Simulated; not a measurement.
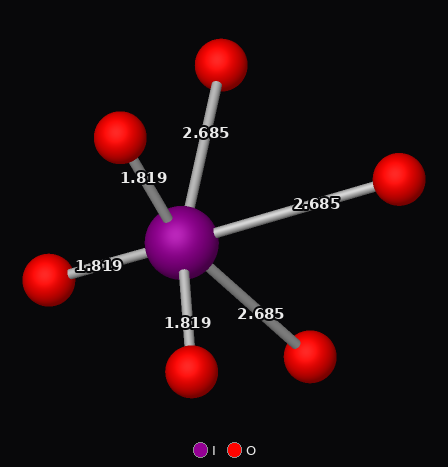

The surroundings of site I1 (at 0.333, 0.667, 0.673) in KIO3 (R3m), with bond lengths in Å.

Source of the atomic positions: the end point of a relaxation with DFT r2SCAN, scalar-relativistic, plane waves, PAW.

```yaml
crystal:
  lattice:
    - [6.23935, 0.00000, 0.00000]
    - [-3.11968, 5.40344, 0.00000]
    - [0.00000, 0.00000, 7.95341]
  atoms:
    - { symbol: K, position: [0.33333, 0.66667, 0.16854] }
    - { symbol: I, position: [0.33333, 0.66667, 0.67294] }
    - { symbol: O, position: [0.70317, 0.85159, 0.89836] }
    - { symbol: O, position: [0.14841, 0.29683, 0.89836] }
    - { symbol: O, position: [0.14841, 0.85159, 0.89836] }
    - { symbol: K, position: [0.00000, 0.00000, 0.50187] }
    - { symbol: I, position: [0.00000, 0.00000, 0.00627] }
    - { symbol: O, position: [0.36984, 0.18492, 0.23169] }
    - { symbol: O, position: [0.81508, 0.63016, 0.23169] }
    - { symbol: O, position: [0.81508, 0.18492, 0.23169] }
    - { symbol: K, position: [0.66667, 0.33333, 0.83521] }
    - { symbol: I, position: [0.66667, 0.33333, 0.33961] }
    - { symbol: O, position: [0.03651, 0.51825, 0.56503] }
    - { symbol: O, position: [0.48175, 0.96349, 0.56503] }
    - { symbol: O, position: [0.48175, 0.51825, 0.56503] }
```

Bond valence s = exp((R0 − d)/b), R0 fitted to published crystal structures with b = 0.37 Å; R0 in Å: I5+–O 1.973; I7+–O 1.963.

**Which oxidation state of I do these bonds support?**

With the I5+ parameters the computed sum is 3 × 1.516 + 3 × 0.146 = 4.99. With the I7+ parameters the computed sum is 3 × 1.476 + 3 × 0.142 = 4.85. The sum matches its own assumption best for I5+, which also balances the formula's charge.

Further R0 (Å): K+–O 2.088.

**And over the whole structure?**

```
site              x, y, z  formal valence  bond-valence sum  difference
  K1  0.333, 0.667, 0.169              +1              0.69       -0.31
  I1  0.333, 0.667, 0.673              +5              4.99       -0.01
  O1  0.703, 0.852, 0.898              −2              1.89       -0.11
```

These sums include all anions within 5 Å. The global instability index (root mean square of the differences over all atoms) is 0.16 v.u.: moderate strain, common in real structures.

The r2SCAN cell relaxation behind this (5 atoms in its input) took 1.9 min of wall time on one thread of Arm Neoverse V2. Launch command: `dft run input.yaml --threads 1 --pin off --max-ram 2560MiB --backend cpu --events-out ev --progress --plain --runs-dir out`. The host was shared, so the time is rough. The program was a development build.
